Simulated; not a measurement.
```yaml
crystal:
  lattice:
    - [3.46315, 0.00000, 0.00000]
    - [0.00000, 3.46315, 0.00000]
    - [0.00000, 0.00000, 3.46315]
  atoms:
    - { symbol: Ni, position: [0.00000, 0.00000, 0.00000] }
    - { symbol: Ni, position: [0.50000, 0.50000, 0.00000] }
    - { symbol: Ni, position: [0.50000, 0.00000, 0.50000] }
    - { symbol: Ni, position: [0.00000, 0.50000, 0.50000] }
```

Space group Fm-3m; spin-polarised.

Computed with DFT PBEsol, scalar-relativistic, plane waves, PAW.

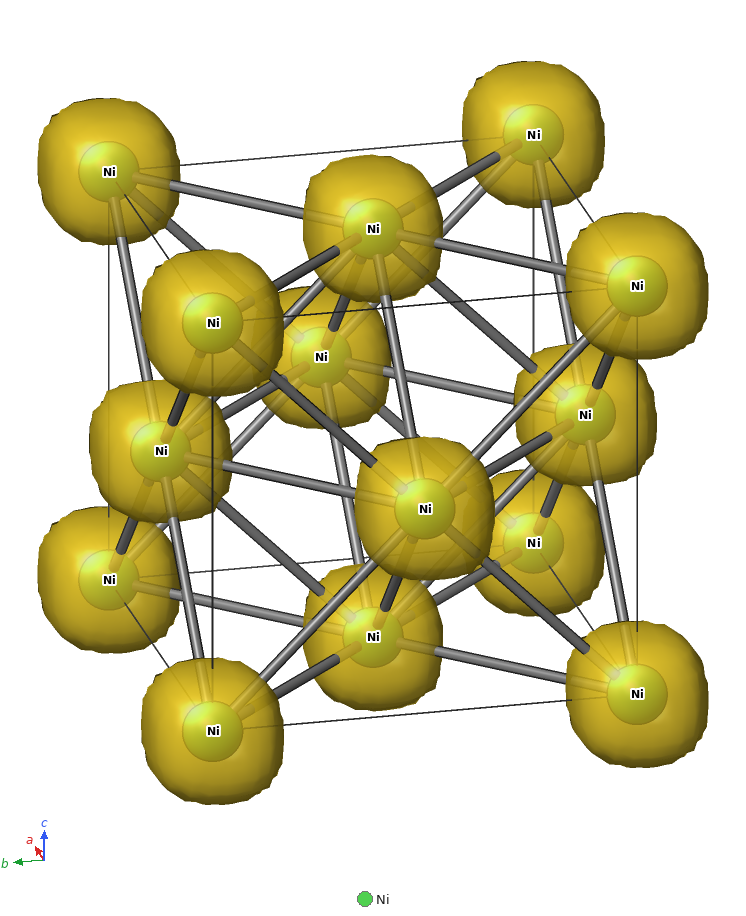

Ni. Isosurface of the magnetisation density (up minus down) at +0.2 e/Å³ (yellow), seen at an oblique angle. Sticks mark near contacts.

In a PAW calculation such maps are meaningful between the atoms, not at the nuclei.

> Which atoms carry the moments, and with what signs?

The largest spin moments sit on Ni: +0.7 μB (×4) in one cell of 4 atoms: parallel main moments, as they must be, since the calculation's own cell holds one magnetic site. The cell of the calculation (1 atoms) carries 0.6 μB of net spin moment.

Time and hardware: a run of the PBEsol cell relaxation behind this took 9.3 s (wall time) on 4 threads of Arm Neoverse V1, with a peak memory of 0.36 GiB. The host was shared, so the time is rough. The program was a development build.
